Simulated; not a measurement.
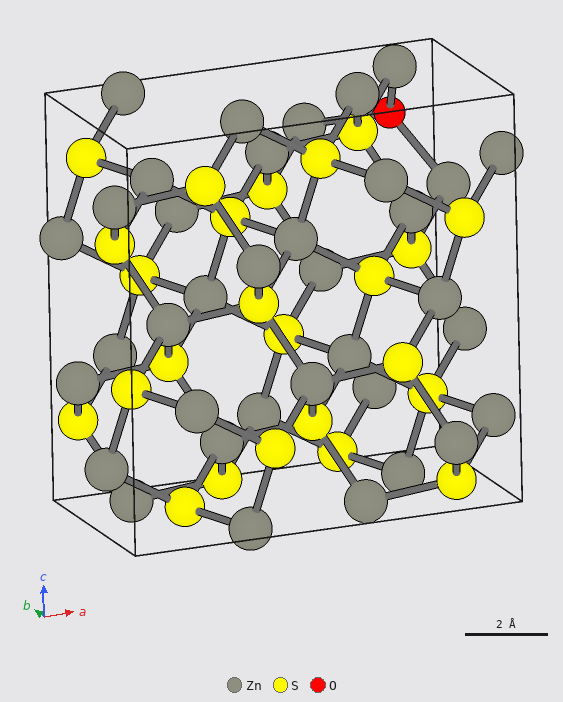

**Figure 1.** The input geometry (ball-and-stick view of the cell of the calculation, seen slightly off an axis).

## Geometry relaxation, with input and output: Zn₂₄S₂₄O (part 1 of 4)

The run: geometry relaxation of Zn₂₄S₂₄O (defect cell, 49 atoms in the cell). Method and program: DFT PBE, scalar-relativistic, plane waves, PAW, no spin polarisation.

The structure derives from a Materials Project entry. It belongs to a series of runs on one base structure; here: O interstitial, charge +0, atoms relaxed at the host's cell.

Input
```yaml
crystal:
  lattice:
    - [3.8440669338, -6.6581192371, -6.3046430411]
    - [-7.6881338677, 1.0e-10, -6.3046430411]
    - [3.8440669339, 6.6581192371, -6.3046430411]
  atoms:
    - { symbol: Zn, position: [0.6665777755, 0.8332444421, 0.4999111088] }
    - { symbol: Zn, position: [0.3332444421, 0.4999111088, 0.1665777755] }
    - { symbol: Zn, position: [0.9999111088, 0.6665777755, 0.3332444421] }
    - { symbol: Zn, position: [0.4999111088, 0.1665777755, 0.3332444421] }
    - { symbol: Zn, position: [0.4999111088, 0.6665777755, 0.8332444421] }
    - { symbol: Zn, position: [0.1665777755, 0.3332444421, 0.4999111088] }
    - { symbol: Zn, position: [0.8332444421, 0.9999111088, 0.1665777755] }
    - { symbol: Zn, position: [0.1665777755, 0.8332444421, 0.9999111088] }
    - { symbol: Zn, position: [0.8332444421, 0.4999111088, 0.6665777755] }
    - { symbol: Zn, position: [0.6665777755, 0.3332444421, 0.9999111088] }
    - { symbol: Zn, position: [0.3332444421, 0.9999111088, 0.6665777755] }
    - { symbol: Zn, position: [0.9999111088, 0.1665777755, 0.8332444421] }
    - { symbol: Zn, position: [0.6665777755, 0.4999111088, 0.3332444421] }
    - { symbol: Zn, position: [0.3332444421, 0.1665777755, 0.9999111088] }
    - { symbol: Zn, position: [0.9999111088, 0.3332444421, 0.1665777755] }
    - { symbol: Zn, position: [0.4999111088, 0.8332444421, 0.1665777755] }
    - { symbol: Zn, position: [0.4999111088, 0.3332444421, 0.6665777755] }
    - { symbol: Zn, position: [0.1665777755, 0.9999111088, 0.3332444421] }
    - { symbol: Zn, position: [0.8332444421, 0.6665777755, 0.9999111088] }
    - { symbol: Zn, position: [0.1665777755, 0.4999111088, 0.8332444421] }
    - { symbol: Zn, position: [0.8332444421, 0.1665777755, 0.4999111088] }
    - { symbol: Zn, position: [0.6665777755, 0.9999111088, 0.8332444421] }
    - { symbol: Zn, position: [0.3332444421, 0.6665777755, 0.4999111088] }
    - { symbol: Zn, position: [0.9999111088, 0.8332444421, 0.6665777755] }
    - { symbol: S, position: [0.5417555579, 0.7084222245, 0.3750888912] }
    - { symbol: S, position: [0.2084222245, 0.3750888912, 0.0417555579] }
    - { symbol: S, position: [0.8750888912, 0.5417555579, 0.2084222245] }
    - { symbol: S, position: [0.3750888912, 0.0417555579, 0.2084222245] }
    - { symbol: S, position: [0.3750888912, 0.5417555579, 0.7084222245] }
    - { symbol: S, position: [0.0417555579, 0.2084222245, 0.3750888912] }
    - { symbol: S, position: [0.7084222245, 0.8750888912, 0.0417555579] }
    - { symbol: S, position: [0.0417555579, 0.7084222245, 0.8750888912] }
    - { symbol: S, position: [0.7084222245, 0.3750888912, 0.5417555579] }
    - { symbol: S, position: [0.5417555579, 0.2084222245, 0.8750888912] }
    - { symbol: S, position: [0.2084222245, 0.8750888912, 0.5417555579] }
    - { symbol: S, position: [0.8750888912, 0.0417555579, 0.7084222245] }
    - { symbol: S, position: [0.5417555579, 0.3750888912, 0.2084222245] }
    - { symbol: S, position: [0.2084222245, 0.0417555579, 0.8750888912] }
    - { symbol: S, position: [0.8750888912, 0.2084222245, 0.0417555579] }
    - { symbol: S, position: [0.3750888912, 0.7084222245, 0.0417555579] }
    - { symbol: S, position: [0.3750888912, 0.2084222245, 0.5417555579] }
    - { symbol: S, position: [0.0417555579, 0.8750888912, 0.2084222245] }
    - { symbol: S, position: [0.7084222245, 0.5417555579, 0.8750888912] }
    - { symbol: S, position: [0.0417555579, 0.3750888912, 0.7084222245] }
    - { symbol: S, position: [0.7084222245, 0.0417555579, 0.3750888912] }
    - { symbol: S, position: [0.5417555579, 0.8750888912, 0.7084222245] }
    - { symbol: S, position: [0.2084222245, 0.5417555579, 0.3750888912] }
    - { symbol: S, position: [0.8750888912, 0.7084222245, 0.5417555579] }
    - { symbol: O, position: [0.8571428571, 0.8571428571, 0.8571428571] }
  host:
    lattice:
      - [3.8440669338, 0.0, 0.0]
      - [-1.9220334669, 3.3290596186, 0.0]
      - [0.0, 0.0, 6.3046430411]
    atoms:
      - { symbol: Zn, position: [0.3333333333, 0.6666666667, 0.0002666736] }
      - { symbol: Zn, position: [0.6666666667, 0.3333333333, 0.5002666736] }
      - { symbol: S, position: [0.3333333333, 0.6666666667, 0.3747333264] }
      - { symbol: S, position: [0.6666666667, 0.3333333333, 0.8747333264] }
basis:
  ecutwfc: 420
  xc_grid: 2
kpoints:
  mp_grid: { grid: [2, 2, 2], shift: [0.5, 0.5, 0.5] }
hamiltonian:
  xc: pbe
scf:
  occupations: { method: gaussian, width: 0.01 }
output:
  forces: true
  stress: false
  eigenvalues: true
  charged_corrections:
    defect_position: [0.85714286, 0.85714286, 0.85714286]
    epsilon: [[9.0014, 0.0, 0.0], [0.0, 9.0014, 0.0], [0.0, 0.0, 9.607]]
  write_density: true
  write_potential: true
  elf: true
  volumetric_format: npy
relax:
  adjacent_minimum: "off"
  f_tol: 0.025
  max_steps: 45
```

Machine: 4 threads of Arm Neoverse V1, 24 GiB of memory available, shared host.

Run as:
```bash
dft run input.yaml --threads 4 --pin off --max-ram 6144MiB --backend cpu --events-out ev --progress --plain --runs-dir out
```

The program's output
```
Engine: dft, aarch64-unknown-linux-gnu
Pseudopotentials: kind: paw
Pseudopotential: Zn, paw, valence charge 12, recommended cutoff 420 eV (normal), Zn.paw
Pseudopotential: S, paw, valence charge 6, recommended cutoff 420 eV (normal), S.paw
Pseudopotential: O, paw, valence charge 6, recommended cutoff 420 eV (normal), O.paw
Functional definition: PBE
  parameter kappa = 0.804
  parameter beta = 0.06672455060314922
  exchange = pbe_x(kappa = kappa, mu = beta*pi^2/3)
  correlation = pbe_c(beta = beta)
Crystal: 49 atoms, lattice volume = 968.176 Å³
Basis set: ecut = 420 eV, 18939 PW (Γ), exchange–correlation on 144×144×144 points (8 copies of the dense FFT grid, shifted against one another)
Bands: 268, of which v1, the nominal top of the filled ones, is band 219 counted from 1 (218 counted from 0)
Symmetry: 3 space group operations
Space group: R3 (ITA 146), of the structure as read, at distance tolerance 9.9e-5 Å
k-points: 2 of 8 (time reversal used)
Non-local potential: Zn, projectors of the file, l = 0: 2, l = 1: 2, l = 2: 3, l = 3: 1
Non-local potential: S, projectors of the file, l = 0: 2, l = 1: 2, l = 2: 2
Non-local potential: O, projectors of the file, l = 0: 2, l = 1: 2, l = 2: 1
PAW form: soft (Blöchl's): semilocal exchange-correlation on the pseudo side does not see the compensation charge
PAW one-centre angular grid: Zn, 590 points (default); XC on 64 Gauss nodes
PAW one-centre angular grid: S, 110 points (default); XC on 64 Gauss nodes
PAW one-centre angular grid: O, 110 points (default); XC on 64 Gauss nodes
Initial density: superposition of atomic densities (neutral atoms: chi_scale 0, normalization atom), corrected by the library's trained network
Initial wavefunctions: pseudopotential atomic-orbital guess
Functional: x = pbe(κ = 0.804, μ = 0.2195149727645171), c = pbe(β = 0.06672455060314922)
SCF iter   1: F=—  HF=-101907.119521 eV  |F-HF|=—  |Δ(HF+E_count)|=         —  Δρ=2.44e-3  dr2=1.94e-1  ethr=1.77e-3  ⟨swp⟩=6.0  Hψ=1997  notcnv=0  defer=27
preconditioner: auto → Resta (q_TF=auto, 2.390 Å⁻¹)  ε∞=6.6  [insulator: Δε(μ)=0.040 eV  Ē_g=10.520 eV  σ=0.010 eV  W_gap=0.99  n_scr=220 (ndim 8)  ℏωp=25.0 eV  f_vac=0.042  D(μ)=1.81/eV (n_scr^D=0)  ε∞_Penn≈6.6]
SCF iter   2: F=—  HF=-101907.106530 eV  |F-HF|=—  |Δ(HF+E_count)|=   1.30e-2  Δρ=2.03e-3  dr2=4.35e-2  ethr=4.44e-5  ⟨swp⟩=2.5  Hψ=1072  notcnv=0  defer=83
SCF iter   3: F=—  HF=-101907.100074 eV  |F-HF|=—  |Δ(HF+E_count)|=   6.46e-3  Δρ=6.72e-4  dr2=1.75e-2  ethr=9.93e-6  ⟨swp⟩=2.5  Hψ=907  notcnv=0  defer=83
SCF iter   4: F=—  HF=-101907.097228 eV  |F-HF|=—  |Δ(HF+E_count)|=   2.85e-3  Δρ=2.49e-4  dr2=2.10e-3  ethr=3.99e-6  ⟨swp⟩=2.0  Hψ=556  notcnv=0  defer=83
SCF iter   5: F=—  HF=-101907.099892 eV  |F-HF|=—  |Δ(HF+E_count)|=   2.66e-3  Δρ=1.32e-4  dr2=1.63e-4  ethr=4.80e-7  ⟨swp⟩=2.0  Hψ=895  notcnv=0  defer=83
SCF iter   6: F=—  HF=-101907.099876 eV  |F-HF|=—  |Δ(HF+E_count)|=   1.60e-5  Δρ=5.90e-5  dr2=3.35e-5  ethr=3.72e-8  ⟨swp⟩=2.0  Hψ=881  notcnv=0  defer=83
SCF iter   7: F=-101907.099886 eV  HF=-101907.099882 eV  |F-HF|=3.81e-6  |Δ(HF+E_count)|=   6.87e-6  Δρ=1.74e-5  dr2=4.66e-6  ethr=3.57e-9  ⟨swp⟩=20.5  Hψ=5812  notcnv=0
SCF 1 converged in 7 iterations: F = -101907.099886 eV  dr2 = 4.66e-6
  greatest PAW one-centre occupation: 0.984 electrons in one spin orbital (limit 2), on the Zn atom at site 23 (counted from 0), in its partial waves of l = 2
relax step   1: F+E_penalty+E_count = -101907.09988619 eV  Δ(F+E_penalty+E_count) = +0.000e0 eV  max|allowed force component| = 1.397e0 eV/Å  Δτ_max = 0.0000 Å  (7 SCF iters, dr2 threshold 1.56e-5 eV, accepted)
Initial density: handed on by an earlier stage of this run
Initial wavefunctions: those handed on with the density
iter 1 solved again at ethr=2.14e-5 eV; its pass at ethr=3.10e-3 eV (dr2=9.36e-2 eV) is discarded
SCF iter   1: F=—  HF=-101907.450339 eV  |F-HF|=—  |Δ(HF+E_count)|=         —  Δρ=3.18e-3  dr2=9.73e-2  ethr=2.14e-5  ⟨swp⟩=2.0  Hψ=1987  notcnv=0  defer=86
preconditioner: auto → Resta (q_TF=auto, 2.390 Å⁻¹)  ε∞=6.6  [insulator: Δε(μ)=0.049 eV  Ē_g=10.519 eV  σ=0.010 eV  W_gap=1.00  n_scr=220 (ndim 8)  ℏωp=25.0 eV  f_vac=0.040  D(μ)=0.22/eV (n_scr^D=0)  ε∞_Penn≈6.6]
SCF iter   2: F=—  HF=-101907.440413 eV  |F-HF|=—  |Δ(HF+E_count)|=   9.93e-3  Δρ=2.11e-3  dr2=2.33e-2  ethr=2.14e-5  ⟨swp⟩=3.0  Hψ=904  notcnv=0  defer=86
SCF iter   3: F=—  HF=-101907.438473 eV  |F-HF|=—  |Δ(HF+E_count)|=   1.94e-3  Δρ=1.11e-3  dr2=1.58e-2  ethr=5.31e-6  ⟨swp⟩=2.5  Hψ=901  notcnv=0  defer=86
SCF iter   4: F=—  HF=-101907.436844 eV  |F-HF|=—  |Δ(HF+E_count)|=   1.63e-3  Δρ=2.26e-4  dr2=5.71e-4  ethr=3.61e-6  ⟨swp⟩=2.0  Hψ=1068  notcnv=0  defer=86
SCF iter   5: F=—  HF=-101907.436904 eV  |F-HF|=—  |Δ(HF+E_count)|=   5.98e-5  Δρ=1.47e-4  dr2=1.41e-4  ethr=1.30e-7  ⟨swp⟩=2.0  Hψ=889  notcnv=0  defer=86
SCF iter   6: F=-101907.436847 eV  HF=-101907.436842 eV  |F-HF|=4.93e-6  |Δ(HF+E_count)|=   6.27e-5  Δρ=3.72e-5  dr2=1.58e-5  ethr=2.28e-8  ⟨swp⟩=14.5  Hψ=5034  notcnv=0
SCF 2 converged in 6 iterations: F = -101907.436847 eV  dr2 = 1.58e-5
  greatest PAW one-centre occupation: 0.984 electrons in one spin orbital (limit 2), on the Zn atom at site 21 (counted from 0), in its partial waves of l = 2
relax step   2: F+E_penalty+E_count = -101907.43684651 eV  Δ(F+E_penalty+E_count) = -3.370e-1 eV  max|allowed force component| = 8.383e-1 eV/Å  Δτ_max = 0.0910 Å  (6 SCF iters, dr2 threshold 1.00e-4 eV, accepted)
SCF iter   1: F=—  HF=-101907.903170 eV  |F-HF|=—  |Δ(HF+E_count)|=         —  Δρ=8.43e-3  dr2=7.60e-1  ethr=1.10e-3  ⟨swp⟩=5.0  Hψ=1330  notcnv=0  defer=73
preconditioner: auto → LDOS  [insulator: Δε(μ)=0.035 eV  Ē_g=10.521 eV  σ=0.010 eV  W_gap=0.99  n_scr=220 (ndim 8)  ℏωp=25.0 eV  f_vac=0.039  D(μ)=2.60/eV (n_scr^D=6)  ε∞_Penn≈6.6  β→1.0]
SCF iter   2: F=—  HF=-101907.833996 eV  |F-HF|=—  |Δ(HF+E_count)|=   6.92e-2  Δρ=3.75e-3  dr2=1.61e-1  ethr=1.74e-4  ⟨swp⟩=2.5  Hψ=1019  notcnv=0  defer=86
preconditioner: auto → Resta (q_TF=auto, 2.390 Å⁻¹)  ε∞=6.7  [insulator: Δε(μ)=0.039 eV  Ē_g=10.505 eV  σ=0.010 eV  W_gap=0.99  n_scr=220 (ndim 8)  ℏωp=25.0 eV  f_vac=0.038  D(μ)=1.34/eV (n_scr^D=0)  ε∞_Penn≈6.7  β→0.5]
SCF iter   3: F=—  HF=-101907.833021 eV  |F-HF|=—  |Δ(HF+E_count)|=   9.75e-4  Δρ=4.61e-3  dr2=2.28e-1  ethr=3.68e-5  ⟨swp⟩=3.0  Hψ=903  notcnv=0  defer=86
SCF iter   4: F=—  HF=-101907.801301 eV  |F-HF|=—  |Δ(HF+E_count)|=   3.17e-2  Δρ=7.21e-4  dr2=6.15e-3  ethr=3.68e-5  ⟨swp⟩=2.5  Hψ=1069  notcnv=0  defer=86
SCF iter   5: F=—  HF=-101907.802150 eV  |F-HF|=—  |Δ(HF+E_count)|=   8.50e-4  Δρ=1.81e-4  dr2=4.25e-4  ethr=1.41e-6  ⟨swp⟩=2.0  Hψ=900  notcnv=0  defer=86
SCF iter   6: F=—  HF=-101907.802089 eV  |F-HF|=—  |Δ(HF+E_count)|=   6.14e-5  Δρ=9.60e-5  dr2=8.67e-5  ethr=9.70e-8  ⟨swp⟩=2.0  Hψ=839  notcnv=0  defer=86
SCF iter   7: F=-101907.802088 eV  HF=-101907.802084 eV  |F-HF|=4.23e-6  |Δ(HF+E_count)|=   4.67e-6  Δρ=3.24e-5  dr2=1.55e-5  ethr=1.00e-8  ⟨swp⟩=17.0  Hψ=5712  notcnv=0
SCF 3 converged in 7 iterations: F = -101907.802088 eV  dr2 = 1.55e-5
  greatest PAW one-centre occupation: 0.985 electrons in one spin orbital (limit 2), on the Zn atom at site 18 (counted from 0), in its partial waves of l = 2
relax step   3: F+E_penalty+E_count = -101907.80208827 eV  Δ(F+E_penalty+E_count) = -3.652e-1 eV  max|allowed force component| = 4.818e-1 eV/Å  Δτ_max = 0.1946 Å  (7 SCF iters, dr2 threshold 4.39e-5 eV, accepted)
SCF iter   1: F=—  HF=-101907.938739 eV  |F-HF|=—  |Δ(HF+E_count)|=         —  Δρ=6.51e-3  dr2=2.73e-1  ethr=4.67e-4  ⟨swp⟩=4.0  Hψ=1272  notcnv=0  defer=79
preconditioner: auto → LDOS  [insulator: Δε(μ)=0.036 eV  Ē_g=10.516 eV  σ=0.010 eV  W_gap=0.99  n_scr=220 (ndim 8)  ℏωp=25.0 eV  f_vac=0.038  D(μ)=2.33/eV (n_scr^D=6)  ε∞_Penn≈6.6  β→1.0]
SCF iter   2: F=—  HF=-101907.899991 eV  |F-HF|=—  |Δ(HF+E_count)|=   3.87e-2  Δρ=2.72e-3  dr2=8.23e-2  ethr=6.23e-5  ⟨swp⟩=3.0  Hψ=1079  notcnv=0  defer=85
preconditioner: auto → Resta (q_TF=auto, 2.390 Å⁻¹)  ε∞=6.6  [insulator: Δε(μ)=0.037 eV  Ē_g=10.508 eV  σ=0.010 eV  W_gap=0.99  n_scr=220 (ndim 8)  ℏωp=25.0 eV  f_vac=0.038  D(μ)=1.72/eV (n_scr^D=0)  ε∞_Penn≈6.6  β→0.5]
SCF iter   3: F=—  HF=-101907.886781 eV  |F-HF|=—  |Δ(HF+E_count)|=   1.32e-2  Δρ=2.40e-3  dr2=5.77e-2  ethr=1.88e-5  ⟨swp⟩=2.5  Hψ=903  notcnv=0  defer=85
SCF iter   4: F=—  HF=-101907.879578 eV  |F-HF|=—  |Δ(HF+E_count)|=   7.20e-3  Δρ=5.64e-4  dr2=2.60e-3  ethr=1.32e-5  ⟨swp⟩=2.5  Hψ=903  notcnv=0  defer=85
SCF iter   5: F=—  HF=-101907.879579 eV  |F-HF|=—  |Δ(HF+E_count)|=   1.07e-6  Δρ=1.13e-4  dr2=1.22e-4  ethr=5.94e-7  ⟨swp⟩=2.0  Hψ=1056  notcnv=0  defer=85
SCF iter   6: F=-101907.879543 eV  HF=-101907.879587 eV  |F-HF|=4.38e-5  |Δ(HF+E_count)|=   8.06e-6  Δρ=7.14e-5  dr2=3.66e-5  ethr=1.75e-8  ⟨swp⟩=14.0  Hψ=4709  notcnv=0
SCF 4 converged in 6 iterations: F = -101907.879543 eV  dr2 = 3.66e-5
  greatest PAW one-centre occupation: 0.986 electrons in one spin orbital (limit 2), on the Zn atom at site 23 (counted from 0), in its partial waves of l = 2
relax step   4: F+E_penalty+E_count = -101907.87954291 eV  Δ(F+E_penalty+E_count) = -7.745e-2 eV  max|allowed force component| = 2.886e-1 eV/Å  Δτ_max = 0.1092 Å  (6 SCF iters, dr2 threshold 7.67e-5 eV, accepted)
SCF iter   1: F=—  HF=-101907.997151 eV  |F-HF|=—  |Δ(HF+E_count)|=         —  Δρ=7.27e-3  dr2=2.12e-1  ethr=4.84e-4  ⟨swp⟩=5.0  Hψ=1225  notcnv=0  defer=82
preconditioner: auto → Resta (q_TF=auto, 2.390 Å⁻¹)  ε∞=6.6  [insulator: Δε(μ)=0.050 eV  Ē_g=10.523 eV  σ=0.010 eV  W_gap=1.00  n_scr=220 (ndim 8)  ℏωp=25.0 eV  f_vac=0.039  D(μ)=0.12/eV (n_scr^D=0)  ε∞_Penn≈6.6]
SCF iter   2: F=—  HF=-101907.948800 eV  |F-HF|=—  |Δ(HF+E_count)|=   4.84e-2  Δρ=3.39e-3  dr2=6.06e-2  ethr=4.84e-5  ⟨swp⟩=2.5  Hψ=1072  notcnv=0  defer=83
SCF iter   3: F=—  HF=-101907.940373 eV  |F-HF|=—  |Δ(HF+E_count)|=   8.43e-3  Δρ=1.99e-3  dr2=3.01e-2  ethr=1.38e-5  ⟨swp⟩=2.5  Hψ=913  notcnv=0  defer=83
SCF iter   4: F=—  HF=-101907.936322 eV  |F-HF|=—  |Δ(HF+E_count)|=   4.05e-3  Δρ=2.81e-4  dr2=5.00e-4  ethr=6.87e-6  ⟨swp⟩=2.5  Hψ=907  notcnv=0  defer=83
SCF iter   5: F=—  HF=-101907.937707 eV  |F-HF|=—  |Δ(HF+E_count)|=   1.38e-3  Δρ=1.60e-4  dr2=1.59e-4  ethr=1.14e-7  ⟨swp⟩=2.0  Hψ=934  notcnv=0  defer=83
SCF iter   6: F=-101907.937630 eV  HF=-101907.937631 eV  |F-HF|=1.08e-6  |Δ(HF+E_count)|=   7.62e-5  Δρ=3.80e-5  dr2=1.75e-5  ethr=6.28e-9  ⟨swp⟩=16.0  Hψ=4786  notcnv=0
SCF 5 converged in 6 iterations: F = -101907.937630 eV  dr2 = 1.75e-5
relax step   5: F+E_penalty+E_count = -101907.93762973 eV  Δ(F+E_penalty+E_count) = -5.809e-2 eV  max|allowed force component| = 1.268e-1 eV/Å  Δτ_max = 0.1932 Å  (6 SCF iters, dr2 threshold 2.75e-5 eV, accepted)
```

The PBE relaxation behind this (49 atoms in its input) took 5.3 min of wall time on 4 threads of Arm Neoverse V1. The machine was shared, and the program was a development build.
